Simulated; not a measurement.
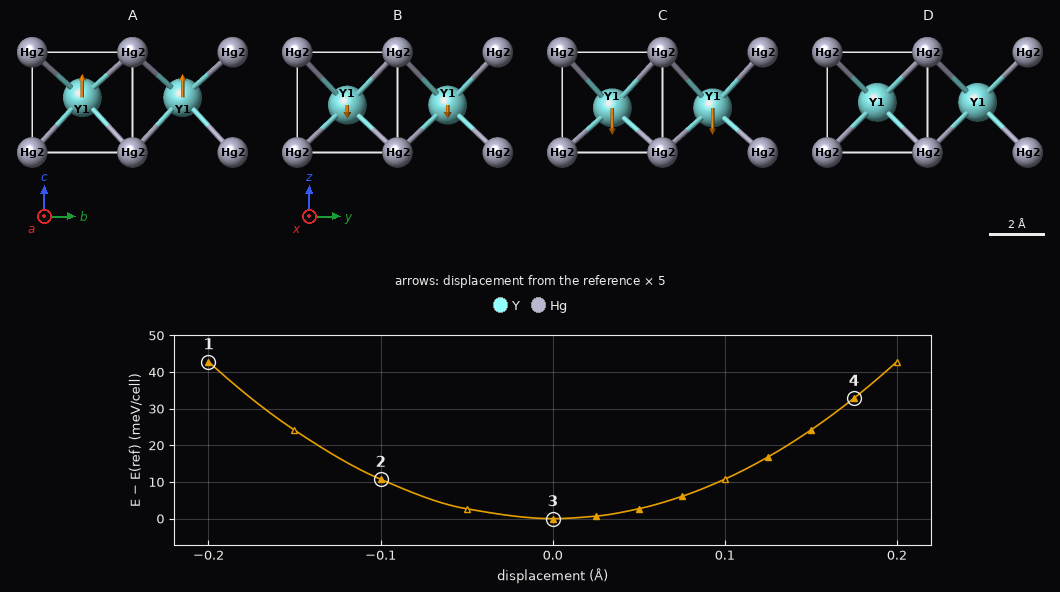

Crystalline YHg (Pm-3m): the whole Y sublattice is shifted rigidly, along Cartesian [0 0 1], all else fixed. The frames are shuffled; the numbered points of the plot belong to them. Hollow markers are points alike by symmetry, not computed again. A ball-and-stick model of the cell of the calculation, repeated 1 × 2 × 1 with one cell outlined, seen along the a axis. Orange arrows: displacements from the reference.

These are results of an electronic-structure code, DFT PBEsol, scalar-relativistic, plane waves, PAW, not measurements. (plane-wave cutoff 420 eV; k-point mesh 14 × 14 × 14; occupations gaussian; smearing width 0.15 eV; no spin polarisation). Energies (free energies at the smearing named) are counted from the cell as listed in its source, which wasn't relaxed.

Match the frames to the points.

Point 1 is frame C (the displacement −0.20 Å, 42.8 meV/cell); 2 is frame B (the displacement −0.10 Å, 10.8 meV/cell); 3 is frame D (the displacement 0.00 Å, 0.0 meV/cell); 4 is frame A (the displacement 0.175 Å, 32.9 meV/cell). The lowest computed point lies at the displacement 0.00 Å (0.0 meV/cell). The end points stand at 42.8 meV/cell (−0.20 Å) and 42.8 meV/cell (0.20 Å). A fit over the points gives a curvature at zero of about 2.2 eV/Å² per cell. The well is symmetric. At the highest point the shortest interatomic distance is 3.08 Å, against 3.19 Å in the reference. The distortion takes the space group from Pm-3m to P4mm.

Run times: 9 of the runs behind this (PBEsol single point; inputs of 2 atoms) needed 12 to 54 s of wall time each (median 36 s), on one thread of Arm Neoverse N1. Launch command: `dft run input.yaml --threads 1 --pin off --max-ram 2560MiB --backend cpu --events-out ev --progress --plain --runs-dir out`. The hosts were shared, and the program was a development build.
